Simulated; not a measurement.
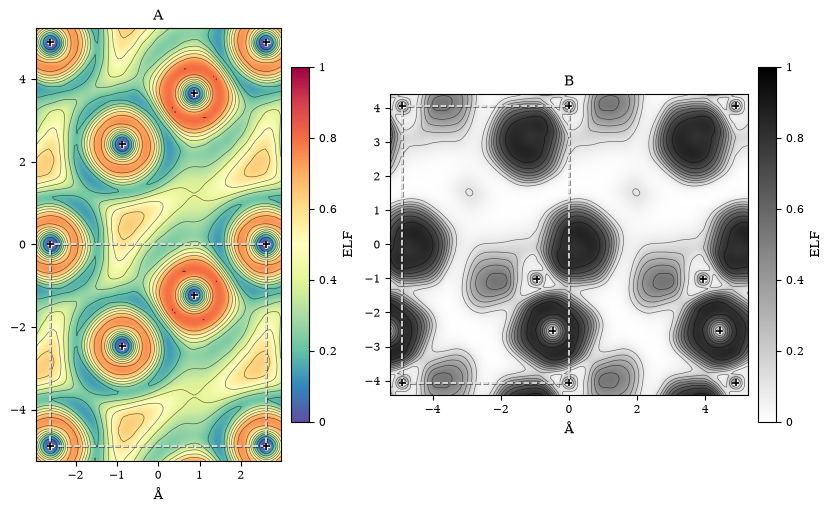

The ELF of 2 systems, each on a plane through atoms (crosses mark nuclei in the plane).

Computed with DFT LDA, scalar-relativistic, plane waves, PAW.

System 1: Ta$_{2}$N, the (010) plane of the conventional cell. Space group P-31m; a cell that goes back to a database of computed crystals (as listed there, or changed since), not necessarily the ambient phase; computed without spin polarisation.

```
CELL_PARAMETERS angstrom
5.22894 0.00000 0.00000
-2.61447 4.52840 0.00000
0.00000 0.00000 4.88593
ATOMIC_POSITIONS crystal
Ta 0.66700 0.66700 0.75258
Ta 0.00000 0.33300 0.75258
Ta 0.33300 0.00000 0.75258
Ta 0.33300 0.33300 0.24742
Ta 0.00000 0.66700 0.24742
Ta 0.66700 0.00000 0.24742
N 0.66667 0.33333 0.50000
N 0.33333 0.66667 0.50000
N 0.00000 0.00000 0.00000
```

System 2: SiO$_{2}$, the (010) plane of the conventional cell. Space group C222₁; a cell that goes back to a database of computed crystals (as listed there, or changed since), not necessarily the ambient phase.

```cif
data_structure
_symmetry_space_group_name_H-M 'P 1'
_symmetry_Int_Tables_number 1
_cell_length_a 4.8966
_cell_length_b 8.8050
_cell_length_c 8.1322
_cell_angle_alpha 90.000
_cell_angle_beta 90.000
_cell_angle_gamma 89.989
_cell_volume 350.62
loop_
_atom_site_label
_atom_site_type_symbol
_atom_site_fract_x
_atom_site_fract_y
_atom_site_fract_z
_atom_site_occupancy
Si1 Si 0.59720 0.83624 0.56279 1
Si2 Si 0.09720 0.33624 0.56279 1
Si3 Si 0.90297 0.66393 0.06279 1
Si4 Si 0.40297 0.16393 0.06279 1
Si5 Si 0.09720 0.66376 0.43721 1
Si6 Si 0.59720 0.16376 0.43721 1
Si7 Si 0.40297 0.83641 0.93721 1
Si8 Si 0.90297 0.33641 0.93721 1
O1 O 0.34893 0.78047 0.44802 1
O2 O 0.84893 0.28047 0.44802 1
O3 O 0.15125 0.71970 0.94802 1
O4 O 0.65125 0.21970 0.94802 1
O5 O 0.19818 0.49996 0.49990 1
O6 O 0.69818 0.99996 0.49990 1
O7 O 0.65124 0.78070 0.05206 1
O8 O 0.15124 0.28070 0.05206 1
O9 O 0.00004 0.65408 0.25001 1
O10 O 0.50004 0.15408 0.25001 1
O11 O 0.80199 0.50022 0.99990 1
O12 O 0.30199 0.00022 0.99990 1
O13 O 0.84893 0.71947 0.55206 1
O14 O 0.34893 0.21947 0.55206 1
O15 O 0.50013 0.84609 0.75001 1
O16 O 0.00013 0.34609 0.75001 1
```

Match each panel to its system.

Answer. Panel A is system 1, Ta$_{2}$N: the plane holds Ta and N. Ta–N (2.14 Å): the ELF peaks at about 0.80 in the valence shell of N, 0.6 Å from its nucleus, and drops to about 0.20 between the two atoms: no localised pair shows between them. Panel B is system 2, SiO$_{2}$: the plane holds Si and O. Si–O (1.60 Å): the ELF peaks at about 0.85 between the atoms, as expected for a polar covalent bond.

Cost: of two timed runs behind this (LDA cell relaxation; inputs of 9 to 12 atoms), the shorter took 6.2 min of wall time and the longer 13 min, on 2 threads of AMD EPYC 7R43 (Zen 3) or Intel Xeon Platinum 8259CL (Skylake/Cascade Lake). Launch command of the longer: `dft run input.yaml --threads 2 --pin off --max-ram 5120MiB --backend cpu --events-out ev --progress --plain --runs-dir out`. The hosts were shared, and the program was a development build.
